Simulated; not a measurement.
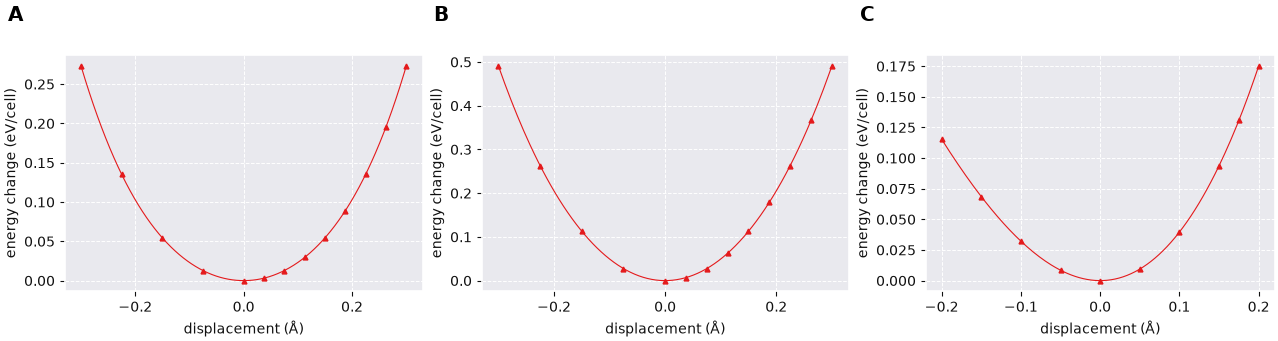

Each panel shows the energy change against displacement for one of these solids: InSb, F-43m (No. 216), 34.0 Å³/atom, moved element In, direction [-0.57735, -0.57735, -0.57735]; MgO, Fm-3m (No. 225), 9.7 Å³/atom, moved element Mg, direction [0.0, 0.0, -1.0]; SnSe₂, P-3m1 (No. 164), 25.7 Å³/atom, moved element Se, direction [0.0, -0.82027, -0.57197].

Computed with an electronic-structure code: all atoms of one element of a crystal moved along a line, all else fixed, by plane-wave density functional theory with PAW datasets, free energies less that of the undisturbed cell, pressure positive in compression; scalar-relativistic. Level: PBE, no spin polarisation.

> Match the panels to the solids.

A is MgO (energy change from 0.0000 eV/cell to 0.2730 eV/cell); B is SnSe₂ (energy change from 0.0000 eV/cell to 0.4907 eV/cell); C is InSb (energy change from 0.0000 eV/cell to 0.1751 eV/cell).

For InSb, limits of the calculation: reference crystal is not relaxed.

For MgO, limits of the calculation: reference crystal is not relaxed.

For SnSe₂, limits of the calculation: reference crystal is not relaxed.

Run times: 27 of the runs behind this (PBE single point; inputs of 2 to 3 atoms) took 0.8 to 42 s of wall time each (median 16 s), on one thread of various Arm Neoverse and Intel Xeon processors. The hosts were shared, so the times are rough. The program was a development build.
